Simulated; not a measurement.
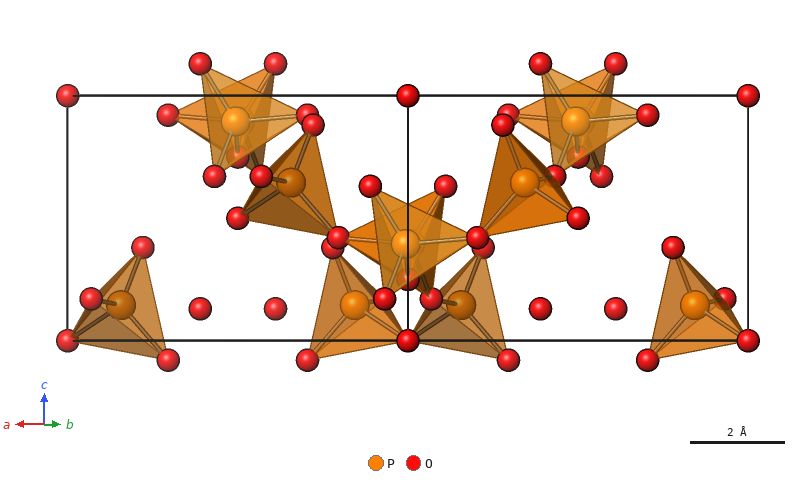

Polyhedral model, viewed along [110]. Thin lines show the conventional unit cell, with boundary atoms drawn in all their periodic places. Some atoms of the next cells are drawn as well.

The cell is given by a = 8.13 Å, b = 16.30 Å, c = 5.24 Å, α = 90.00°, β = 90.00°, γ = 90.00°.

The composition is P2O5.

Q: What kind of lattice is this?

A: Face-centred orthorhombic.

Q: How many neighbours does P have, and of what kind?

A: Four O in a distorted tetrahedral arrangement at about 1.4 to 1.6 Å.

Q: How do the coordination polyhedra connect to each other, and what are they?

A: The polyhedra are PO4 tetrahedra; they share corners.

The starting point was a structure listed in the Materials Project. Earlier steps of the study may have refined or changed the cell and positions. It went into a calculation with the program.

At this level of theory the cell isn't at rest (compressed, at 8 GPa and force components up to 0.8 eV/Å), so its distances can differ from those at equilibrium, the more so the softer the solid.

Run time: the run behind this (14 atoms in its input) took 27 s of wall time on one thread of AMD EPYC 7R13 (Zen 3). The command was `dft run input.yaml --threads 1 --pin off --max-ram 2560MiB --backend cpu --events-out ev --progress --plain --runs-dir out`. The host was shared with other jobs. The program was a development build.
